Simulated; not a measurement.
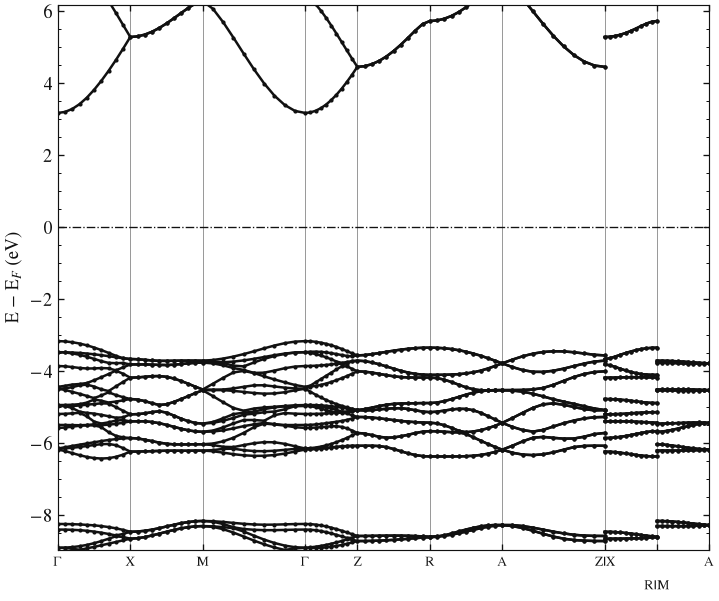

Band structure. Energies are counted from the Fermi level.

Question: Which system does the plot belong to?
A. SiO2, space group P4_12_12, 12 atoms in the cell; r2SCAN
B. Fe9Co7, space group Pm-3m, 16 atoms in the cell; r2SCAN
C. Ta, space group P-1 (No. 2), 12 atoms in the cell; PBE

Answer: A. The bands leave a gap. The gap along this path is 6.34 eV and direct: both edges lie at Γ. The top valence level at Γ is a single band, not degenerate (spin aside). The direct gaps are 8.02 eV at Z, 8.95 eV at X and 9.08 eV at R. A primitive tetragonal lattice: the path Γ–X–M–Γ–Z–R–A–Z|X–R|M–A runs through the special points of its Brillouin zone.

Level of theory: DFT r2SCAN, scalar-relativistic, plane waves, PAW, no spin polarisation, 6×6×4 k mesh, 500 eV cutoff, Gaussian smearing of 0.02 eV.

Run times: 3 timed runs behind this (inputs of 12 to 16 atoms) took 2.7 to 3.8 min of wall time each, on 2 to 4 threads of AMD EPYC (Zen 3) or Intel Xeon at 2.5 GHz (Skylake/Cascade Lake). The hosts were shared with other jobs. The program was a development build.
